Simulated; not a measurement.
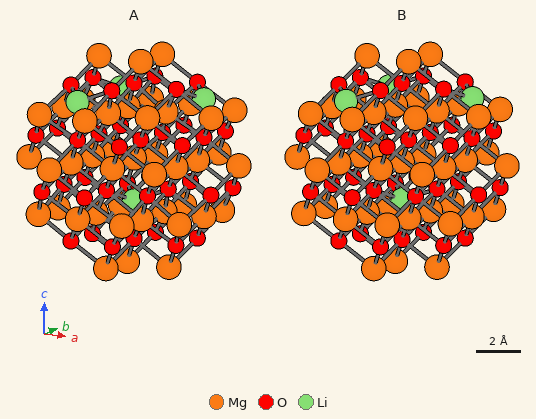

Two geometries of a defect cell of composition LiMg8O8 (cell charge +1), drawn at one scale. One is the start of a relaxation, the other its converged end. The picture is a ball-and-stick view of the atoms within 5.8 Å of the atom that moves most (axes of the conventional cell (3 times the calculation's cell) (origin shifted)), seen slightly off an axis. Lengths and directions refer to the drawn axes.

Method: DFT PBEsol, scalar-relativistic, plane waves, PAW. (plane-wave cutoff 420 eV; k-point mesh 2 × 2 × 2; occupations fermi dirac; smearing width 0.02 eV; no spin polarisation; atoms relaxed in a fixed cell; force threshold 0.08 eV/Å; at most 25 steps)

Q: Which geometry has the lower energy?

A: Structure A is the relaxed one. It is an interstitial Li in Fm-3m MgO. The run prepares the start of a later molecular dynamics calculation, from a guessed geometry. The atom that moves furthest is a Mg atom (0.16 Å along +c). Largest moves by element: Mg 0.16 Å, Li 0.06 Å, O 0.04 Å. The lattice vectors keep their values. Near-neighbour distances that change, for instance: Mg–Mg 2.948 → 2.687 Å, Li–Mg 1.752 → 1.966 Å, Li–Mg 1.800 → 1.966 Å, Li–Mg 1.833 → 1.966 Å. Bond angles that change, for instance: O–Mg–O 180.0° → 171.8°, O–Mg–O 90.0° → 83.7°, Mg–O–Mg 90.0° → 84.4°. After 3 accepted moves (4 points after the start) the energy has fallen by 1.693 eV per cell of the calculation. The largest force component goes from 3.2 to 0.048 eV/Å. 1 step only repeated the SCF at the same geometry.

Limits of the set-up: the periodic images lie only 5.9 Å apart, so the values are limited by the cell's size; the cell is charged, on a uniform background, and energies carry no finite-size correction.

Time and hardware: the PBEsol relaxation behind this (17 atoms in its input) took 15 s of wall time on one thread of Arm Neoverse V2, with a peak memory of 0.41 GiB. Launch command: `dft run input.yaml --threads 1 --pin off --max-ram 3072MiB --backend cpu --events-out ev --progress --plain --runs-dir out`. The host was shared with other jobs. The program was a development build.
